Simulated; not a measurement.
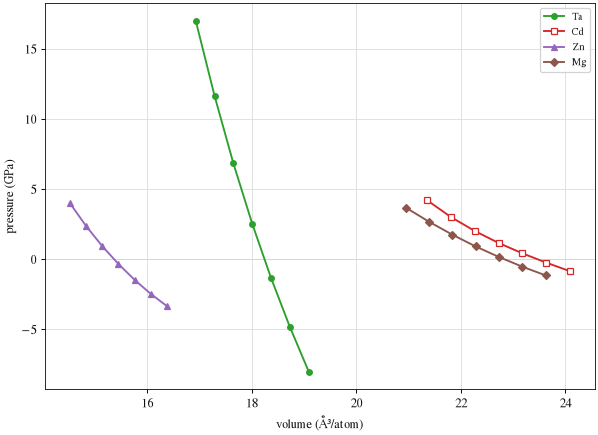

**Figure.** Pressure against volume, with one curve for each element, for Cd, Mg, Ta and Zn (all in space group Im-3m (No. 229)).

Settings that differ: Ta: k mesh 11×11×11; Cd: k mesh 10×10×10; Zn: k mesh 12×12×12; Mg: k mesh 11×11×11.

The fitted equilibrium volumes, smallest first, are Zn 15.365, Ta 18.241, Mg 22.829, Cd 23.454 Å³/atom. The fitted bulk moduli, smallest first, are Cd 33.3, Mg 36.1, Zn 61.5, Ta 193.4 GPa. For Ta, the pressure falls from 17.00 GPa at volume 16.93 Å³/atom to −8.01 GPa at 19.09 Å³/atom, and changes sign near 18.25 Å³/atom. For Cd, the pressure falls from 4.19 GPa at volume 21.36 Å³/atom to −0.85 GPa at 24.09 Å³/atom, and changes sign near 23.47 Å³/atom. For Zn, the pressure falls from 3.99 GPa at volume 14.52 Å³/atom to −3.34 GPa at 16.38 Å³/atom, and changes sign near 15.37 Å³/atom.

Method: all-electron LAPW DFT, no spin polarisation; energies at scaled volumes of the given cell, shape and fractions fixed, counted from the fit's minimum, third-order Birch-Murnaghan fit. Level: PBE.

occupations Fermi–Dirac; smearing width 0.05 eV; potentials all electron LAPW, scalar relativistic.

Timing: 4 timed runs behind this (PBE equation of state) needed 12 to 33 s of wall time each, on one thread of various AMD EPYC, Arm Neoverse and Intel Xeon processors. The hosts were shared, so the times are rough. The program was a development build.
